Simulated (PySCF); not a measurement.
**G0W0 calculation of C₂H₃F**

- system: C₂H₃F (6 atoms in the cell)
- method: Kohn-Sham DFT of a periodic cell in Gaussian orbitals, PBE0, 6-31g* (all-electron), G0W0, no spin polarisation (PySCF 2.14.0)

It belongs to a series of runs on one base structure; here: atoms moved at random by about 0.05 A.

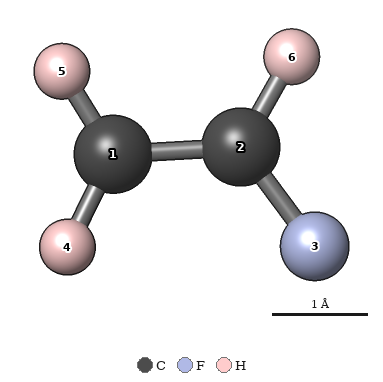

Fig. 1: The structure as given in the input (ball-and-stick view of the molecule without its box, seen on its broad side; atoms are numbered from 1 in the order of the input). Bond lengths as drawn: C–C 1.35 Å, C–F 1.30 Å and C–H 1.03 to 1.11 Å.

**Summary**

- outcome: converged
- electrons in bands: 24
- free energy: −4833.2596 eV
- total energy: −4833.2596 eV
- quasiparticle gap: 13.15 eV
- Fermi energy of the self-consistent step: −6.989 eV
- gap on the k-point mesh: 7.96 eV
- hardware: 2 threads of Intel Xeon @ 2.70GHz, 189 GiB of memory available, shared host
- wall time: 11 s (CPU time 17 s)
- peak memory: 1.4 GiB

Notes on the run: GW QP energies may not be sorted from min to max. Points of doubt noted for this run: small mesh and basis.

**Input**
```python
import json
import numpy as np
from pyscf.pbc import gto, scf, dft, df

cell = gto.Cell()
cell.basis = '6-31g*'
cell.fromfile('H3C2F.xyz')
cell.exp_to_discard = 0
cell.precision = 1e-08
cell.max_memory = 2520  # MB
cell.verbose = 4
cell.build()

res = {}
kpts = cell.make_kpts([1, 1, 1])
mf = dft.KRKS(cell, kpts, xc='pbe0', exxdiv='ewald')
mf = mf.density_fit()
mf.with_df._cderi = 'cderi.h5'  # three-centre integrals saved by an earlier run on this cell, basis and mesh
mf.conv_tol = 1e-08
mf.max_cycle = 60

mf.kernel()
res.update(converged=bool(mf.converged), e_tot=mf.e_tot, nelec=cell.nelectron, nao=cell.nao, mesh=list(map(int, cell.mesh)), a=cell.lattice_vectors().tolist(), coords=cell.atom_coords().tolist(),
           mo_energy=[np.real(x).tolist() for x in mf.mo_energy], mo_occ=[np.real(x).tolist() for x in mf.mo_occ])
import h5py
print('fit functions by k pair:', sorted({v['0'].shape[0] for v in h5py.File(mf.with_df._cderi)['j3c'].values()}))
res.update(kpts=cell.get_scaled_kpts(kpts).tolist())
res['parts'] = {k: float(np.real(v)) for k, v in mf.scf_summary.items() if np.isscalar(v)}
json.dump(res, open('results.json', 'w'))
if not mf.converged:
    raise SystemExit('SCF not converged')

print('levels (eV)')
for i, kp in enumerate(res['kpts'][:40]):
    print('k %7.4f %7.4f %7.4f  ' % tuple(kp), ' '.join('%.3f' % (x * 27.211386) for x in res['mo_energy'][i][:17]))

# Mulliken populations
dm, s = np.asarray(mf.make_rdm1()), np.asarray(mf.get_ovlp())
sites = cell.aoslice_by_atom()[:, 2:]
tot = np.einsum('kij,kji->i', dm, s).real / len(kpts)
res['mulliken'] = [cell.atom_charge(i) - tot[a0:a1].sum() for i, (a0, a1) in enumerate(sites)]
print('Mulliken charges', np.round(res['mulliken'], 5))

from pyscf.pbc.gw.krgw_ac import KRGWAC
gw = KRGWAC(mf, frozen=3)
gw.fc = True
orbs = list(range(9, 15))
gw.kernel(orbs=orbs)
res['orbs'] = orbs
res['qp'] = np.asarray(gw.mo_energy).real.tolist()
res['done'] = True
json.dump(res, open('results.json', 'w'))
```

**File H3C2F.xyz**
```
6
Lattice="12.0000000000 0.0000000000 0.0000000000 0.0000000000 12.0000000000 0.0000000000 0.0000000000 0.0000000000 11.0000000000" Properties=species:S:1:pos:R:3 pbc="T T T"
C      5.4755400000      6.2009640000      5.0560840000
C      6.4810560000      6.0755280000      5.9424640000
F      6.9546360000      4.9244280000      6.3295650000
H      4.9564560000      5.3002200000      4.6996620000
H      5.1244320000      7.1426760000      4.8440260000
H      7.0818960000      6.9450000000      6.2825400000
```

Launch command:
```bash
OMP_NUM_THREADS=2 python -u run.py > log
```

**Output**
```
Discarded 0 diffused primitive functions, 0 contracted functions

******** <class 'pyscf.pbc.dft.krks.KRKS'> ********
method = KRKS
initial guess = minao
damping factor = 0
level_shift factor = 0
DIIS = <class 'pyscf.scf.diis.CDIIS'>
diis_start_cycle = 1
diis_space = 8
diis_damp = 0
SCF conv_tol = 1e-08
SCF conv_tol_grad = None
SCF max_cycles = 60
direct_scf = True
direct_scf_tol = 1e-13

******** PBC SCF flags ********
N kpts = 1
Exchange divergence treatment (exxdiv) = ewald
    madelung (= occupied orbital energy shift) = 0.12847253351676374
    Total energy shift due to Ewald probe charge = -1/2 * Nelec*madelung = -1.5416704022
DF object = <pyscf.pbc.df.df.GDF object>
XC functionals = pbe0
small_rho_cutoff = 0
radial grids:
    Treutler-Ahlrichs [JCP 102, 346 (1995); DOI:10.1063/1.469408] (M4) radial grids

becke partition: Becke, JCP 88, 2547 (1988); DOI:10.1063/1.454033
pruning grids: <function nwchem_prune>
grids dens level: 3
symmetrized grids: False
atomic radii adjust function: <function treutler_atomic_radii_adjust>
Set gradient conv threshold to 0.0001

******** <class 'pyscf.pbc.df.rsdf_builder._RSNucBuilder'> ********
mesh = [43 43 39] (72111 PWs)
ke_cutoff = 16.491259992236976
omega = 0.5109509378179604
exclude_d_aux = False
exclude_dd_block = True
j2c_eig_always = False
has_long_range = True
tot grids = 71922
cell vol = 10689.3618  sum(weights) = 10929.07
nelec by numeric integration = 24.000001400009502
init E= -177.981256654588
  HOMO = -0.275984434134  LUMO = -0.0239827300421  gap/eV = 6.85732
nelec by numeric integration = 24.000001434072935
cycle= 1 E= -177.579112754906  delta_E= 0.402  |g|= 0.448  |ddm|= 2.16
  HOMO = -0.22472500619  LUMO = 0.0515787851488  gap/eV = 7.51861
nelec by numeric integration = 24.000001843393576
cycle= 2 E= -177.548718515951  delta_E= 0.0304  |g|= 0.589  |ddm|= 0.684
  HOMO = -0.249136688032  LUMO = 0.0426160046866  gap/eV = 7.93900
nelec by numeric integration = 24.000001822542828
cycle= 3 E= -177.617689728766  delta_E= -0.069  |g|= 0.0694  |ddm|= 0.419
  HOMO = -0.257660175213  LUMO = 0.0344061676015  gap/eV = 7.94753
nelec by numeric integration = 24.000001780879337
cycle= 4 E= -177.618871771216  delta_E= -0.00118  |g|= 0.0256  |ddm|= 0.0842
  HOMO = -0.257728001589  LUMO = 0.0348990211068  gap/eV = 7.96279
nelec by numeric integration = 24.00000176887758
cycle= 5 E= -177.618999491899  delta_E= -0.000128  |g|= 0.00798  |ddm|= 0.0243
  HOMO = -0.256637007028  LUMO = 0.0360233500462  gap/eV = 7.96369
nelec by numeric integration = 24.000001785644077
cycle= 6 E= -177.619013075566  delta_E= -1.36e-05  |g|= 0.00153  |ddm|= 0.00761
  HOMO = -0.256849972042  LUMO = 0.0358452568719  gap/eV = 7.96464
nelec by numeric integration = 24.00000178371461
cycle= 7 E= -177.619013641386  delta_E= -5.66e-07  |g|= 0.000143  |ddm|= 0.00118
  HOMO = -0.256845868074  LUMO = 0.035846508312  gap/eV = 7.96457
nelec by numeric integration = 24.0000017838397
cycle= 8 E= -177.619013646224  delta_E= -4.84e-09  |g|= 2.72e-05  |ddm|= 0.00013
  HOMO = -0.256847078729  LUMO = 0.0358456042032  gap/eV = 7.96457
nelec by numeric integration = 24.000001783810806
Extra cycle  E= -177.619013646056  delta_E= 1.68e-10  |g|= 3.65e-05  |ddm|= 5.62e-05
converged SCF energy = -177.619013646056
fit functions by k pair: [279]
levels (eV)
k  0.0000  0.0000  0.0000   -674.459 -280.461 -277.880 -34.368 -21.125 -16.866 -14.666 -13.301 -12.918 -11.387 -9.978 -6.989 0.975 3.908 4.259 4.995 7.154
Mulliken charges [-0.45365  0.1946  -0.27323  0.18556  0.18684  0.15987]

******** <class 'pyscf.pbc.gw.krgw_ac.KRGWAC'> ********
method = KRGWAC
GW nocc = 9, nvir = 36, nkpts = 1
frozen orbitals = 3
orbital list = [9, 10, 11, 12, 13, 14]
off-diagonal self-energy = False
GW density matrix = False
density-fitting for exchange = False
outcore for self-energy= False
finite size corrections = True
grids for finite size corrections = False
broadening parameter = 5.000e-03
number of grids = 100
analytic continuation method = pade
imaginary frequency cutoff = 5.0
Pade points = 18
Pade step ratio = 0.667
use perturbative linearized QP eqn = False
QPE max iter = 100
QPE tolerance = 1.0e-06

WARN: GW QP energies may not be sorted from min to max
```
